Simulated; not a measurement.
Te2Mo

```
Te Mo
1.0
     1.75910   -3.04685    0.00000
     1.75910    3.04685    0.00000
     0.00000    0.00000   13.97360
Te Mo
4 2
Direct
  0.66667 0.33333 0.62100
  0.33333 0.66667 0.12100
  0.66667 0.33333 0.87900
  0.33333 0.66667 0.37900
  0.67244 0.35490 0.25344
  0.33333 0.66667 0.75000
```

Space group P1; changed on purpose from its base cell (atom 5 (Mo) moved +0.083 A along Cartesian [1 1 1]); not relaxed (largest force 1.4 eV/Å); computed pressure about −3 GPa in this cell; computed without spin polarisation.

All numbers below come from DFT LDA, scalar-relativistic, plane waves, PAW.

**What will maps of the valence pseudo-density and electron localisation function show?**

Te–Mo (2.65 Å): the density is about 0.5 e/Å³ at the midpoint; the ELF is about 0.55 at the midpoint.
Te–Mo (2.71 Å): ρ is about 0.45 e/Å³ halfway; the ELF is about 0.55 at the midpoint.

**Does the calculation make it a metal, or give it a gap?**

It is gapped, with a Kohn–Sham gap of 0.68 eV at the computed k-points, an upper bound to the gap of this method.

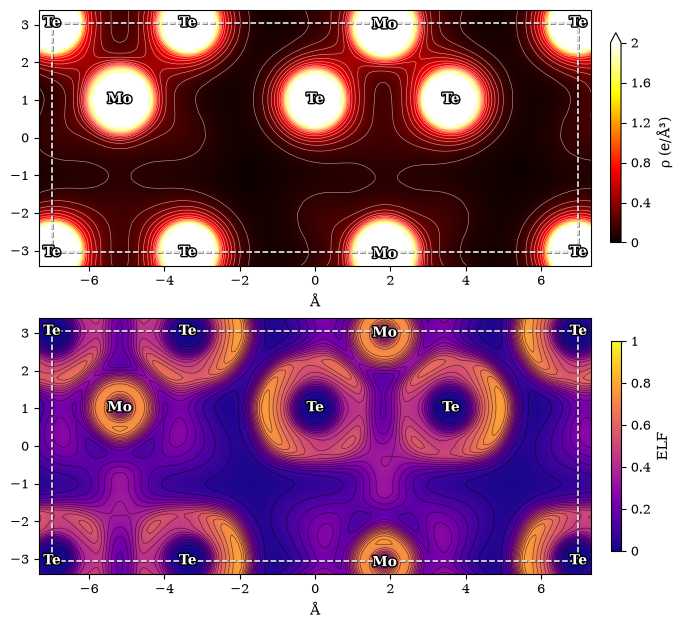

Computed valence pseudo-density and electron localisation function on the (110) plane of the conventional cell, in this order. 

The density is the valence pseudo-density of a PAW calculation; it isn't the true density close to the nuclei.

Cost: a run of the LDA single point behind this (6 atoms in its input) took 86 s (wall time) on 2 threads of Arm Neoverse V1, with a peak memory of 0.98 GiB. Launch command: `dft run input.yaml --threads 2 --pin off --max-ram 5120MiB --backend cpu --events-out ev --progress --plain --runs-dir out`. The host was shared, so the time is rough. The program was a development build.
